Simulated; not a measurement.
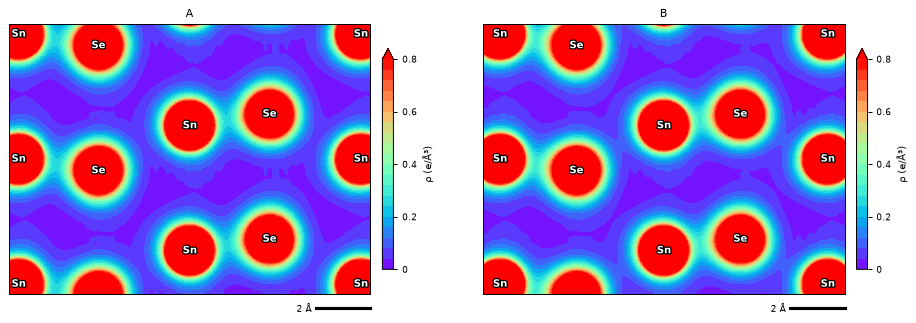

SnSe. The valence electron density of two cells that differ in size and shape, on the (010) plane of each (indices in the axes of the calculation cell), at one length scale and on one colour scale; one has 28.8 and the other 30.0 Å³ an atom.

Space group Pnma.

Computed with an electronic-structure code, DFT PBE, scalar-relativistic, plane waves, PAW.

The larger cell:

```xyz
8
Lattice="12.5018 0.0000 0.0000 0.0000 4.2070 0.0000 0.0000 0.0000 4.5671" Properties=species:S:1:pos:R:3 pbc="T T T"
Sn    1.5187    1.0518    0.5319
Sn   10.9831    3.1553    4.0352
Sn    4.7322    3.1553    2.8154
Sn    7.7696    1.0518    1.7517
Se   10.6876    1.0518    2.1754
Se    1.8143    3.1553    2.3917
Se    8.0652    3.1553    4.4590
Se    4.4366    1.0518    0.1081
```

The smaller cell: a = 11.971 Å, b = 4.207 Å, c = 4.567 Å, α = 90.00°, β = 90.00°, γ = 90.00°.

Q: Which is the denser cell? Describe the effect of the change.

A: Panel B is the smaller cell, by 4 % in volume. From the larger cell to the smaller, one Sn–Se contact goes from 2.95 to 2.83 Å, and the density at its midpoint from 0.26 to 0.31 e/Å³; the pressure goes from −2.1 to −0.6 GPa.

Cost: of two timed runs behind this (PBE single point; inputs of 8 atoms), the shorter took 35 s of wall time and the longer 39 s, on 2 threads of Arm Neoverse V1. Launch command: `dft run input.yaml --threads 2 --pin off --max-ram 5120MiB --backend cpu --events-out ev --progress --plain --runs-dir out`. The hosts were shared, so the times are rough. The program was a development build.
